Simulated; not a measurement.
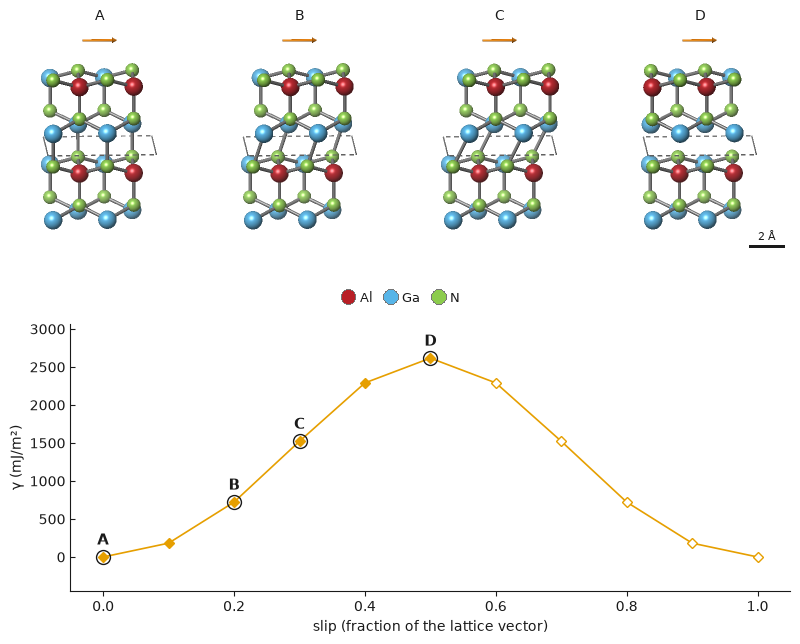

Solid AlGa3N4 (Pm): the crystal above a cut along the (1 0 0) plane of the conventional cell (between a plane of N below and one of Ga above, 1.95 Å apart) is slid rigidly by fractions of an in-plane lattice vector 3.16 Å long (a generalised stacking fault). One cut stands in each cell, which starts 10.3 Å high; nothing is relaxed, and the dashed outline marks the cut, the arrow on top the direction of slip. The lettered frames are marked on the plot. Hollow markers are points alike by symmetry, not computed again. The picture is a ball-and-stick view of the layers on both sides of the cut, seen from the side, nearly along the cut plane.

All numbers below come from DFT r2SCAN, scalar-relativistic, plane waves, PAW. (plane-wave cutoff 500 eV; k-point mesh 7 × 4 × 3; occupations gaussian; smearing width 0.05 eV; no spin polarisation). Energies (free energies at the smearing named) are counted from the relaxed crystal.

### Read off the main features of the energy profile.

The curve starts and ends at zero, since a full lattice vector restores the crystal. Its highest computed point is 2616 mJ/m² at slip 0.50, which the unstable stacking-fault energy of this rigid path equals or slightly exceeds. No local minimum shows among the points, so there is no metastable fault on this line. The path is symmetric about half-way. Relaxation across the fault would lower the values.

Cost: 6 of the runs behind this (r2SCAN single point; inputs of 16 atoms) took 96 s to 2.1 min of wall time each (median 1.8 min), on 2 threads of Intel Xeon at 2.5 GHz (Skylake/Cascade Lake). Launch command: `dft run input.yaml --threads 2 --pin off --max-ram 5120MiB --backend cpu --events-out ev --progress --plain --runs-dir out`. The hosts were shared, and the program was a development build.
